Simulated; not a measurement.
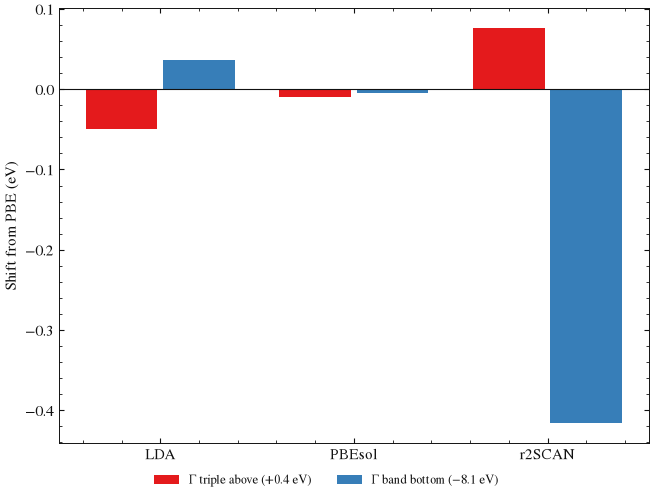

Levels near the Fermi level of fcc Ta, space group Fm-3m, 1 atom in the primitive cell (cubic a = 4.220 Å), a metal, by four methods on one cell, as shifts from PBE. Each level is counted from the Fermi level of its run and named by k point, degeneracy (spin aside) and side; the legend gives its PBE energy; the band bottom is the lowest valence level above the core-like shells.

> Which method departs most from PBE, and how?

r2SCAN: it moves Γ triple above by +0.08 eV and Γ band bottom by −0.42 eV. At these levels the other methods stay within 0.05 eV of PBE.

> How does the occupied bandwidth compare?

The Fermi level lies 8.11 eV (LDA), 8.14 eV (PBE), 8.15 eV (PBEsol) and 8.56 eV (r2SCAN) above the band bottom.

```csv
method,Γ triple above (eV),Γ band bottom (eV)
LDA,0.36,−8.11
PBE,0.41,−8.14
PBEsol,0.40,−8.15
r2SCAN,0.49,−8.56
```

Settings. LDA: all-electron LAPW, 11×11×11 k mesh, Fermi-Dirac smearing of 0.05 eV. PBE: all-electron LAPW, 11×11×11 k mesh, Fermi-Dirac smearing of 0.05 eV. PBEsol: all-electron LAPW, 11×11×11 k mesh, Fermi-Dirac smearing of 0.05 eV. r2SCAN: all-electron LAPW, 11×11×11 k mesh, Fermi-Dirac smearing of 0.05 eV. No run carries moments or holds spin-orbit coupling.

Spin-orbit coupling is left out, which matters for Ta. This isn't the form of Ta at room conditions, which is bcc. The Fermi levels are those of this mesh and smearing.

Wall times: PBE single point, 6 s; LDA band structure, 9.6 s; PBEsol band structure, 9.9 s; r2SCAN single point, 12 s. They ran on one thread of Arm Neoverse V1 or Intel Xeon Platinum 8488C (Sapphire Rapids). Launch command of the longest: `dft run input.yaml --threads 1 --pin off --max-ram 3072MiB --backend cpu --events-out ev --progress --plain --runs-dir out`. This isn't a like-for-like benchmark. The hosts were shared, and the program was a development build.
